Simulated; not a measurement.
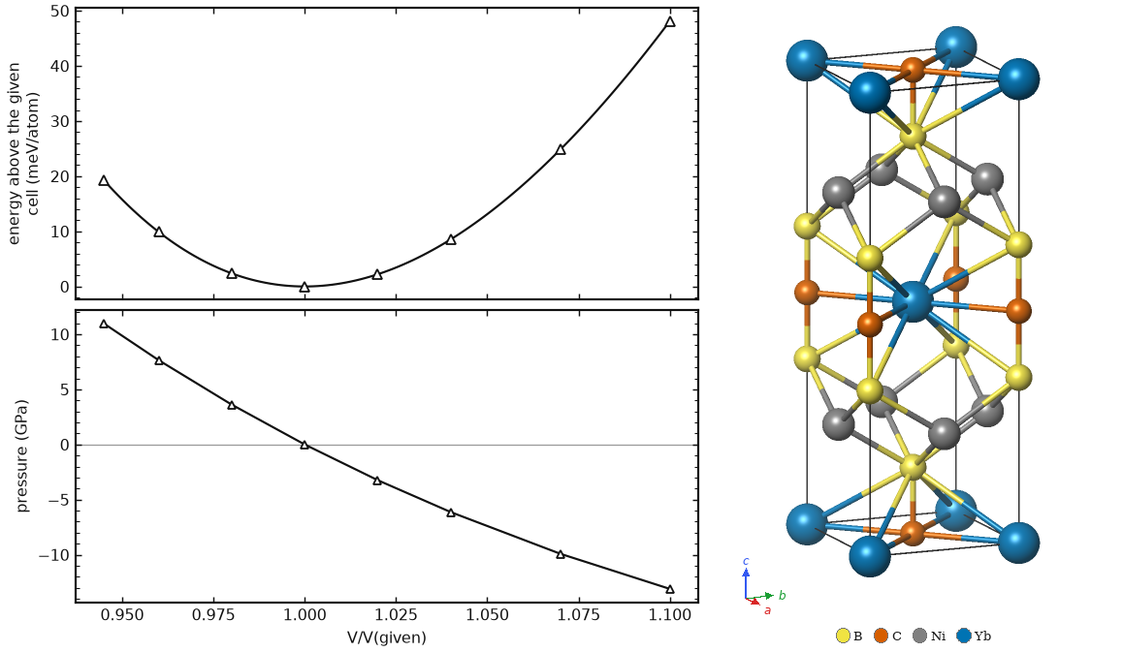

The picture above shows the energy above the given cell and pressure against V/V(given) for YbNi₂B₂C, space group I4/mmm (No. 139). The conventional cell is drawn beside the plot.

Cell as given: a = 5.757 Å, b = 5.757 Å, c = 5.757 Å, α = 144.32°, β = 144.32°, γ = 51.35°; 6 atoms.

How it was computed, with an electronic-structure code: plane-wave density functional theory, PAW datasets, Gaussian smearing 0.05 eV: equation of state, the given cell scaled in volume with shape and atoms relaxed at each volume (as far as symmetry leaves them free); third-order Birch-Murnaghan fit. Level: PBE, collinear spin. The state reached is without moments.

PAW set soft_2; wave cutoff 420 eV; k mesh 12×12×12.

V(given) is 10.76 Å³/atom.

### Give the fitted equation-of-state parameters.

A third-order Birch–Murnaghan fit gives V0 = 10.76 Å³/atom, B0 = 171 GPa and B′ = 4.5.

### What does the pressure do across the range?

It falls from 11.0 GPa at V/V(given) 0.945 to −13.1 GPa at 1.100, and changes sign near 1.000.

Caveats: not tested for a lower state; in some of the runs the starting moments died away.

The computed values:

```csv
V/V(given),energy above the given cell (meV/atom),pressure (GPa)
0.945,19.26,11.0
0.960,9.90,7.6
0.980,2.39,3.6
1.000,0.00,0.0
1.020,2.21,-3.2
1.040,8.54,-6.1
1.070,24.82,-9.9
1.100,48.10,-13.1
```

Time and hardware: 8 of the runs behind this (inputs of 6 atoms) needed 86 s to 2.1 min of wall time each (median 95 s), on 4 threads of Arm Neoverse V1. Launch command: `dft run input.yaml --threads 4 --pin off --max-ram 7168MiB --backend cpu --events-out ev --progress --plain --runs-dir out`. The hosts were shared, so the times are rough. The program was a development build.
